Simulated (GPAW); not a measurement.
# Sn (Fd-3m) in GPAW: settings compared, part 2 of 3

GPAW 26.7.0.

## Step 3: Band structure, r2SCAN, spin-orbit coupling, no magnetisation

File run.py:

```python
import numpy as np
from ase import Atoms
from ase.dft.bandgap import bandgap
from ase.io import write
from ase.units import GPa
from gpaw import GPAW, PW
from gpaw.spinorbit import soc_eigenstates

atoms = Atoms(['Sn', 'Sn'],
              cell=[[0.0, 3.2333428, 3.2333428],
                    [3.2333428, 0.0, 3.2333428],
                    [3.2333428, 3.2333428, 0.0]],
              scaled_positions=[[0.75, 0.75, 0.75],
                                [0.5, 0.5, 0.5]],
              pbc=True)

calc = GPAW(mode=PW(600),
            xc='MGGA_X_R2SCAN+MGGA_C_R2SCAN',
            kpts={'size': (6, 6, 6), 'gamma': True},
            occupations={'name': 'fermi-dirac', 'width': 0.05},
            nbands=24,
            convergence={'density': 1e-05, 'energy': 1e-05},
            maxiter=150,
            txt='gpaw.txt')
atoms.calc = calc
energy = atoms.get_potential_energy()
forces = atoms.get_forces()
stress = atoms.get_stress()
calc.write('gs.gpw')
write('result.traj', atoms)
print(f'Energy: {energy:.6f} eV')
print('Forces (eV/A):')
print(forces.round(4))
print('Stress (GPa):', (stress / GPa).round(3))
print('Fermi level:', round(calc.get_fermi_level(), 4), 'eV')
print(f'Gap: {bandgap(calc)[0]:.4f} eV, direct: {bandgap(calc, direct=True)[0]:.4f} eV')

path = atoms.cell.bandpath('GXWKGLUWLK,UX', npoints=100, eps=1e-4)
bs_calc = calc.fixed_density(kpts=path, symmetry='off', nbands=38,
                             convergence={'bands': 'CBM+6.0', 'eigenstates': 1e-6}, txt='bands.txt')
bs = bs_calc.band_structure()
bs.write('bs.json')
print(f'Gap on the path: {bandgap(bs_calc)[0]:.4f} eV')

soc = soc_eigenstates(bs_calc, theta=90, phi=45, ignore_xc_potential=True)
np.savetxt('soc_bands.dat', soc.eigenvalues(), fmt='%.4f')
mesh = soc_eigenstates('gs.gpw', theta=90, phi=45, ignore_xc_potential=True)
np.savetxt('soc_mesh.dat', mesh.eigenvalues(), fmt='%.4f')
print('Fermi level with spin-orbit coupling:', round(mesh.fermi_level, 4), 'eV')
```

Potentials or basis: GPAW PAW data sets (gpaw-data 1.2.1), pw.

Command:

```bash
> OMP_NUM_THREADS=1 python run.py
```

gpaw.txt:

```text
__  _  _
 | _ |_)|_||  |
 |__||  | ||/\| - 26.7.0

Input parameters:
  mode=PW(ecut=600.0),
  convergence={'density': 1e-05, 'energy': 1e-05},
  kpts=MonkhorstPack(size=(6, 6, 6), gamma=True),
  maxiter=150,
  nbands=24,
  occupations=Occupations(name='fermi-dirac', width=0.05),
  xc=XC(name='MGGA_X_R2SCAN+MGGA_C_R2SCAN')

Diagonalizing LCAO Hamiltonian
Converting LCAO to pw mode

            Sn

       Sn

Atoms  # Å, Bohr magnetons
|   | symbol |        x |        y |        z |    initial magnetic moments |
|---|--------|----------|----------|----------|-----------------------------|
| 0 |     Sn | 4.850014 | 4.850014 | 4.850014 | ( 0.0000,  0.0000,  0.0000) |
| 1 |     Sn | 3.233343 | 3.233343 | 3.233343 | ( 0.0000,  0.0000,  0.0000) |

Unit cell  # Å
| periodic |        x |        y |        z |  lengths |    angles |
|----------|----------|----------|----------|----------|-----------|
|      yes | 0.000000 | 3.233343 | 3.233343 | 4.572637 | 60.000000 |
|      yes | 3.233343 | 0.000000 | 3.233343 | 4.572637 | 60.000000 |
|      yes | 3.233343 | 3.233343 | 0.000000 | 4.572637 | 60.000000 |

Number of symmetries: 24
Symmetry operations  # r_c * U_cc + t_c -> r_c
|    | kind |            matrix            |
|----|------|------------------------------|
|  0 |  E   |  1, 0, 0,  0, 1, 0,  0, 0, 1 |
|  1 |  σ   |  1, 0, 0,  0, 0, 1,  0, 1, 0 |
|  2 |  σ   |  1, 0,-1,  0, 1,-1,  0, 0,-1 |
|  3 |  C3  |  1, 0,-1,  0, 0,-1,  0, 1,-1 |
|  4 |  C3  |  1,-1, 0,  0,-1, 1,  0,-1, 0 |
|  5 |  σ   |  1,-1, 0,  0,-1, 0,  0,-1, 1 |
|  6 |  σ   |  0, 1, 0,  1, 0, 0,  0, 0, 1 |
|  7 |  C3  |  0, 1, 0,  0, 0, 1,  1, 0, 0 |
|  8 |  C2  |  0, 1,-1,  1, 0,-1,  0, 0,-1 |
|  9 |  S4  |  0, 1,-1,  0, 0,-1,  1, 0,-1 |
| 10 |  C3  |  0, 0, 1,  1, 0, 0,  0, 1, 0 |
| 11 |  σ   |  0, 0, 1,  0, 1, 0,  1, 0, 0 |
| 12 |  S4  |  0, 0,-1,  1, 0,-1,  0, 1,-1 |
| 13 |  C3  |  0, 0,-1,  0, 1,-1,  1, 0,-1 |
| 14 |  S4  |  0,-1, 1,  1,-1, 0,  0,-1, 0 |
| 15 |  C2  |  0,-1, 1,  0,-1, 0,  1,-1, 0 |
| 16 |  C3  |  0,-1, 0,  1,-1, 0,  0,-1, 1 |
| 17 |  S4  |  0,-1, 0,  0,-1, 1,  1,-1, 0 |
| 18 |  S4  | -1, 1, 0, -1, 0, 1, -1, 0, 0 |
| 19 |  C3  | -1, 1, 0, -1, 0, 0, -1, 0, 1 |
| 20 |  C3  | -1, 0, 1, -1, 1, 0, -1, 0, 0 |
| 21 |  S4  | -1, 0, 1, -1, 0, 0, -1, 1, 0 |
| 22 |  σ   | -1, 0, 0, -1, 1, 0, -1, 0, 1 |
| 23 |  C2  | -1, 0, 0, -1, 0, 1, -1, 1, 0 |

BZ-sampling:
  Number of BZ points: 216
  Number of IBZ points: 16

  Monkhorst-Pack size: [6, 6, 6]
  Monkhorst-Pack shift: [0.08333333333333333, 0.08333333333333333, 0.08333333333333333]

K-points  # in reciprocal-cell coordinates
|     |                                coordinates |     weight |
|-----|--------------------------------------------|------------|
|   0 | (  0.00000000,   0.00000000,   0.00000000) | 0.00462963 |
|   1 | (  0.16666667,   0.16666667,   0.00000000) | 0.02777778 |
|   2 | (  0.16666667,   0.16666667,   0.16666667) | 0.03703704 |
|   3 | (  0.33333333,   0.16666667,   0.16666667) | 0.05555556 |
|   4 | (  0.33333333,   0.33333333,  -0.33333333) | 0.05555556 |
|   5 | (  0.33333333,   0.33333333,   0.00000000) | 0.02777778 |
|   6 | (  0.33333333,   0.33333333,   0.16666667) | 0.11111111 |
|   7 | (  0.33333333,   0.33333333,   0.33333333) | 0.03703704 |
|   8 | (  0.50000000,   0.33333333,  -0.33333333) | 0.11111111 |
|   9 | (  0.50000000,   0.33333333,  -0.16666667) | 0.05555556 |
| ... |                                            |            |
|  15 | (  0.50000000,   0.50000000,   0.50000000) | 0.01851852 |

Plane wave coefficients: 2285
Cutoff: 600.0 eV

Spin-components: 1 (collinear spins)
Bands:           24
Projectors:      12
Spin-degeneracy: 2
Datatype:        complex128

Parallelization:
  kpt:    1
  domain: 1
  band:   1

Density:
  Valence electrons: 28.0
  Components: 1
  Grid points: [27 27 27]
  Charge: 0.0  # |e|

Potential:
  Grid points: [27 27 27]

species:
  Sn:
    name:    Tin
    Z:       50.0
    valence: 14
    core:    36
    charge:  0.0  # [|e|]
    compensation charges:
      type: gauss
      rc: 0.38  # [Å]
      lmax: 2
    cutoffs:
      filter: 2.23  # [Å]
      core: 2.35  # [Å]
    projectors
    | kind |    occ | energy [eV] | rcut [Å] |
    |------|--------|-------------|----------|
    |   5s |  2.000 |     -10.538 |    1.201 |
    |   5p |  2.000 |      -3.696 |    1.270 |
    |   4d | 10.000 |     -25.845 |    1.185 |
    |    s |        |      16.674 |    1.201 |
    |    p |        |      23.515 |    1.270 |
    |    d |        |       1.367 |    1.185 |

    Using partial waves for Sn as LCAO basis

Reference energy: -336021.386614  # eV

eigensolver:
  PPCG
  Converge bands: occupied
  niter=2

density mixing:
  MSR1-Mixer
  Pratt-step length: 0.05
  Maximum mixing coefficient: 0.75
  Old densities: 10
  SVD Regularization: 0.005
  Good broyden scale: 1.0
  Trust region scale: 1.0
  Backstep threshold: 4.0
  History deletion threshold: 6.0
  Fourier metric: weight=20.0, sigma=0.015

occupation numbers:
  Fermi-Dirac:
    width: 0.0500  # eV

poisson solver:
  ecut: 4800.0  # eV

xc functional:
  name: MGGA_X_R2SCAN+MGGA_C_R2SCAN with 2 nearest neighbor stencil

convergence criteria:
- Maximum integral of absolute [dens]ity change: 1e-05 electrons / valence electron
- Maximum [total energy] change in last 3 cyles: 1e-05 eV / valence electron
- Maximum integral of absolute [eigenst]ate change: 4e-08 eV^2 / valence electron
maximum number of iterations: 150

SCF iterations
|iter     | |      energy | eigst |  dens |
|---------|-|-------------|-------|-------|
|iter:   1| |  -40.055222 | +0.03 |       |
|iter:   2| |  -37.389723 | -1.09 | -1.46 |
|iter:   3| |  -37.460516 | -1.71 | -1.45 |
|iter:   4| |  -37.443311 | -3.04 | -1.83 |
|iter:   5| |  -37.464558 | -3.32 | -1.84 |
|iter:   6| |  -37.465431 | -3.87 | -2.27 |
|iter:   7| |  -37.465520 | -4.99 | -3.12 |
|iter:   8| |  -37.465524c| -6.53 | -3.93 |
|iter:   9| |  -37.465524c| -7.77c| -4.55 |
|iter:  10| |  -37.465524c| -8.15c| -5.48c|

Converged in 10 steps
Energy contributions relative to reference atoms: (reference = -336021.386614)

Energy contributions:
  Kinetic:          19.420299
  Coulomb:         -17.546102
  Zero:             -0.150749
  External:          0.000000
  Xc:              -39.188318
  Entropy:          -0.001305
  Spinorbit:         0.000000
  ----------------------------
  Free energy:     -37.466176
  Extrapolated:    -37.465524

dipole moment: (4.514386, 4.514386, 4.514386)  # |e|*Ang

Fermi level: 5.028
Eigenvalues  # (at kpt = [0.000, 0.000, 0.000])
| band index |      eig [eV] | occ [0-2] |
|------------|---------------|-----------|
|          0 |       -17.431 |     2.000 |
|        ... |               |           |
|          7 |       -17.029 |     2.000 |
|          8 |       -17.007 |     2.000 |
|          9 |       -17.007 |     2.000 |
|         10 |        -6.186 |     2.000 |
|         11 |         4.754 |     1.992 |
|         12 |         5.006 |     1.218 |
[... 9 lines left out ...]
|         22 |        13.837 |     0.000 |
|         23 |        13.837 |     0.000 |

No gap
No difference between direct/indirect transitions

Forces  # eV/Ang
|        x |        y |        z |
|----------|----------|----------|
|  0.00000 |  0.00000 |  0.00000 |  # Sn   0
| -0.00000 | -0.00000 | -0.00000 |  # Sn   1

Stress tensor  # eV/Ang^3
|         x |         y |         z |
|-----------|-----------|-----------|
| -0.013076 |  0.000000 |  0.000000 |
|  0.000000 | -0.013076 |  0.000000 |
|  0.000000 |  0.000000 | -0.013076 |

# Writing to gs.gpw (mode='')
```

stdout:

```text
Energy: -37.465524 eV
Forces (eV/A):
[[ 0.  0.  0.]
 [-0. -0. -0.]]
Stress (GPa): [-2.095 -2.095 -2.095  0.     0.     0.   ]
Fermi level: 5.0279 eV
Gap: 0.0000 eV, direct: 0.0000 eV
Gap on the path: 0.0000 eV
Fermi level with spin-orbit coupling: 5.1109 eV
```

Run time: 4.6 min. Hardware: 1 thread of Arm Neoverse V2, shared host; peak memory 0.49 GiB.

Results:

| Item | Value |
| --- | --- |
| Free energy | -37.4662 eV |
| Pressure | 2.1 GPa |
| Band gap along the path | none (metal or under the smearing width) |

Levels at the corners of the path, in eV from the Fermi level:
| point | band 26 | band 27 | band 28 | band 29 | band 30 | band 31 |
| --- | --- | --- | --- | --- | --- | --- |
| Γ | -0.36 | 0.13 | 0.13 | 0.13 | 0.13 | 1.77 |
| X | -2.84 | -2.84 | -2.84 | 0.81 | 0.81 | 0.81 |
| W | -3.52 | -3.33 | -3.33 | 3.40 | 3.40 | 3.74 |
| K | -3.78 | -2.45 | -2.45 | 1.10 | 1.10 | 3.47 |
| Γ | -0.36 | 0.13 | 0.13 | 0.13 | 0.13 | 1.77 |
| L | -1.64 | -1.18 | -1.18 | 0.07 | 0.07 | 3.15 |
| U | -3.78 | -2.45 | -2.45 | 1.10 | 1.10 | 3.47 |
| W | -3.52 | -3.33 | -3.33 | 3.40 | 3.40 | 3.74 |
| L | -1.64 | -1.18 | -1.18 | 0.07 | 0.07 | 3.15 |
| K | -3.78 | -2.45 | -2.45 | 1.10 | 1.10 | 3.47 |
| U | -3.78 | -2.45 | -2.45 | 1.10 | 1.10 | 3.47 |
| X | -2.84 | -2.84 | -2.84 | 0.81 | 0.81 | 0.81 |

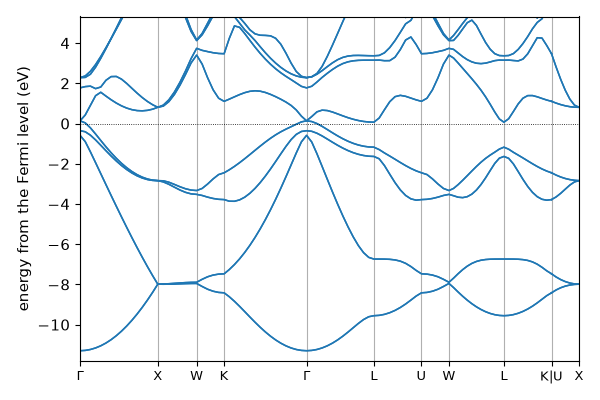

Bands along the path. Deeper bands lie below the picture.

Caveat: spin-orbit coupling was added after a scalar SCF, so levels and gaps hold it while energy, forces, pressure and moments don't; this program's spin-orbit splittings come out too wide for heavy elements; the PAW data sets were made with another functional, which shifts forces and pressure a little.

## Step 4: Equation of state, WC

File run.py:

```python
from ase.eos import EquationOfState
from ase.io import Trajectory, read
from ase.units import GPa
from gpaw import GPAW, PW, setup_paths

setup_paths.insert(0, '.')

atoms = read('Sn.xyz')

traj = Trajectory('eos.traj', 'w')
volumes, energies = [], []
for x in [0.94, 0.96, 0.98, 1.0, 1.02, 1.04, 1.06]:
    a = atoms.copy()
    a.set_cell(atoms.cell * x**(1 / 3), scale_atoms=True)
    calc = GPAW(mode=PW(600),
                xc='WC',
                kpts={'size': (6, 6, 6), 'gamma': True},
                occupations={'name': 'fermi-dirac', 'width': 0.05},
                nbands=24,
                convergence={'density': 1e-05, 'energy': 1e-05},
                maxiter=150,
                txt=f'eos-{x:.2f}.txt')
    a.calc = calc
    energies.append(a.get_potential_energy(force_consistent=True))
    volumes.append(a.get_volume())
    p = -a.get_stress()[:3].mean() / GPa
    calc.write(f'eos-{x:.2f}.gpw')
    traj.write(a)
    print(f'{x:.2f} {volumes[-1]:10.4f} A^3 {energies[-1]:14.6f} eV {p:9.3f} GPa', flush=True)

v0, e0, B = EquationOfState(volumes, energies, eos='birchmurnaghan').fit()
print(f'V0 = {v0:.4f} A^3, E0 = {e0:.6f} eV, B0 = {B / GPa:.2f} GPa')
```

File Sn.xyz:

```xyz
2
Lattice="0.0000000000 3.2333428000 3.2333428000 3.2333428000 0.0000000000 3.2333428000 3.2333428000 3.2333428000 0.0000000000" Properties=species:S:1:pos:R:3 pbc="T T T"
Sn     4.8500142000      4.8500142000      4.8500142000
Sn     3.2333428000      3.2333428000      3.2333428000
```

Potentials or basis: PAW data sets generated in the run's folder for this functional, pw.

Command:

```bash
> gpaw-setup -f WC Sn
> OMP_NUM_THREADS=1 python run.py
```

It took 98 s on 1 thread of Arm Neoverse V2, shared host; peak memory 0.24 GiB.

The run converged. Its results:

```
Equilibrium volume                      : 34.82 Å³/atom
Bulk modulus                            : 42 GPa
Pressure derivative of the bulk modulus : 4.8
```

Energy against volume, from the lowest point:
| volume (Å³/atom) | energy (meV/atom) |
| --- | --- |
| 31.775 | 41.69 |
| 32.451 | 24.07 |
| 33.127 | 11.60 |
| 33.803 | 3.76 |
| 34.479 | 0.04 |
| 35.155 | 0.00 |
| 35.831 | 3.23 |

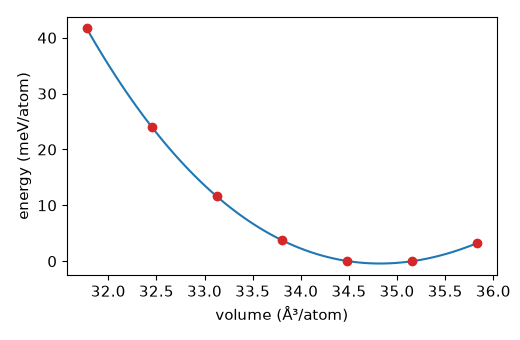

Energy against volume with the fitted curve.

Zero-point motion and thermal expansion aren't in these numbers.

## Step 5: Equation of state, AM05

Changes to run.py since step 4:

```diff
@@ -1,3 +1,4 @@
 from ase.eos import EquationOfState
-from ase.io import Trajectory, read
+from ase.io import Trajectory
+from ase.spacegroup import crystal
 from ase.units import GPa
@@ -7,3 +8,8 @@
 
-atoms = read('Sn.xyz')
+# Sn 8a
+atoms = crystal(['Sn'],
+                basis=[[0.25, 0.25, 0.25]],
+                spacegroup=227, setting=1,  # Fd-3m
+                cellpar=[6.4666856, 6.4666856, 6.4666856, 90.0, 90.0, 90.0],
+                primitive_cell=True)
 
@@ -15,3 +21,3 @@
     calc = GPAW(mode=PW(600),
-                xc='WC',
+                xc='AM05',
                 kpts={'size': (6, 6, 6), 'gamma': True},
```

Command:

```bash
> gpaw-setup -f AM05 Sn
> OMP_NUM_THREADS=1 python run.py
```

It took 1.7 min on 1 thread of Arm Neoverse V2, shared host; peak memory 0.27 GiB.

The run converged. Its results:

- Equilibrium volume: 35.11 Å³/atom
- Bulk modulus: 40 GPa
- Pressure derivative of the bulk modulus: 4.8

Energy against volume, from the lowest point:
```csv
volume (Å³/atom),energy (meV/atom)
31.775,48.32
32.451,29.51
33.127,15.79
33.803,6.61
34.479,1.49
35.155,0.00
35.831,1.76
```

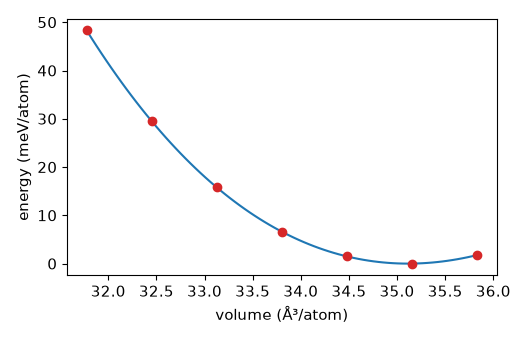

E(V) and its fit.

Zero-point motion and thermal expansion aren't in these numbers.

(Part 2 of 3 ends here.)
